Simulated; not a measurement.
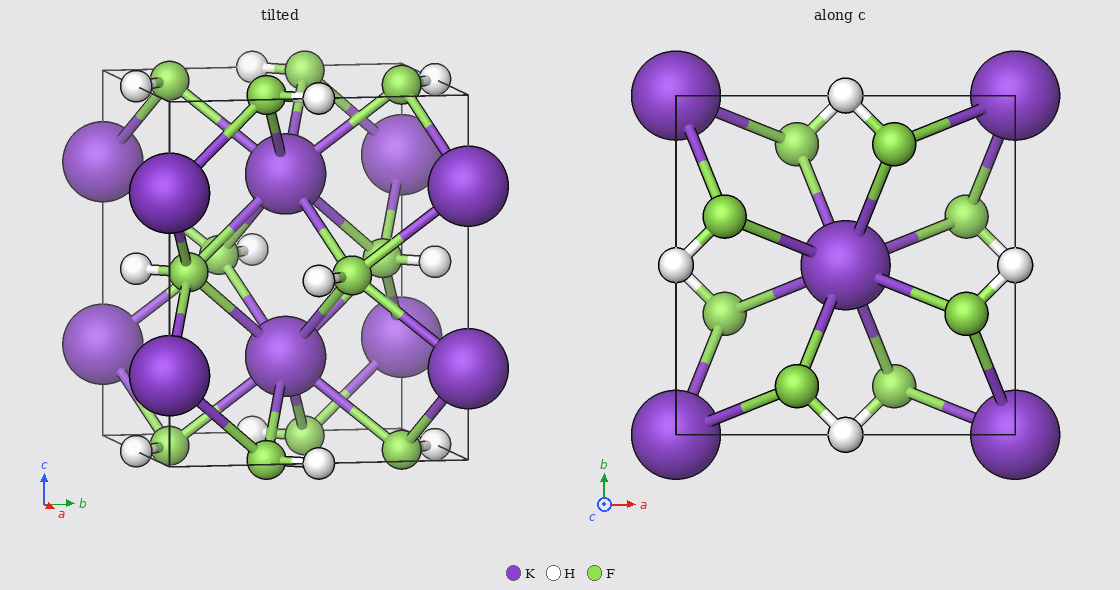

Shown here is a ball-and-stick view of the crystal, taken slightly off an axis and along the c axis. The parallelepiped is the conventional unit cell.

KHF2, space group I4/mcm (No. 140), a = 5.612 Å, b = 5.612 Å, c = 6.729 Å, α = 90.00°, β = 90.00°, γ = 90.00°. Source of the structure: a structure as deposited in the Crystallography Open Database. Earlier steps of the study may have refined or changed the cell and positions. It was the input of a calculation with the program.

This one geometry was computed with an electronic-structure code (DFT, plane waves, PAW) at four levels of theory: PBE, PBE0, HSE06 and r2SCAN. It was relaxed beforehand with r2SCAN.

Q: Which level gives the highest pressure at this volume, and what does that say about its equilibrium volume?

A: Highest: PBE (2.7 GPa), which points to the largest equilibrium volume. Lowest, with the smallest volume: r2SCAN (0.0 GPa). Levels within 0.5 GPa of each other can't be told apart.

Q: How does the band gap change with the level of theory?

A: PBE: a gap of 7.26 eV, indirect; r2SCAN: a gap of 8.00 eV, indirect; HSE06: a gap of 9.40 eV, direct; PBE0: a gap of 10.18 eV, direct.

Q: Collect the results in a table.

A:
| level | cutoff (eV) | k-mesh of the run's cell | gap (eV) | pressure (GPa) |
| --- | --- | --- | --- | --- |
| PBE | 420 | 6×6×6 | 7.26 | 2.7 |
| PBE0 | 420 | 4×4×4 | 10.18 | 0.9 |
| HSE06 | 420 | 4×4×4 | 9.40 | 0.9 |
| r2SCAN | 500 | 6×6×6 | 8.00 | 0.0 |

Gaps are taken on the k-mesh or band path of each run.

Wall time of the runs with 8 atoms in the input: PBE band structure, 4 s on 2 threads; r2SCAN single point, 5.3 s on 2 threads; PBE0 single point, 30 s on one NVIDIA H100 GPU, with 2 threads; HSE06 single point, 69 s on one NVIDIA H100 GPU, with 2 threads. They ran on 2 threads of AMD EPYC 7R13 (Zen 3), plus one NVIDIA H100 GPU for 2 of the runs. This isn't a like-for-like benchmark. The hosts were shared, so the times are rough. The program was a development build.
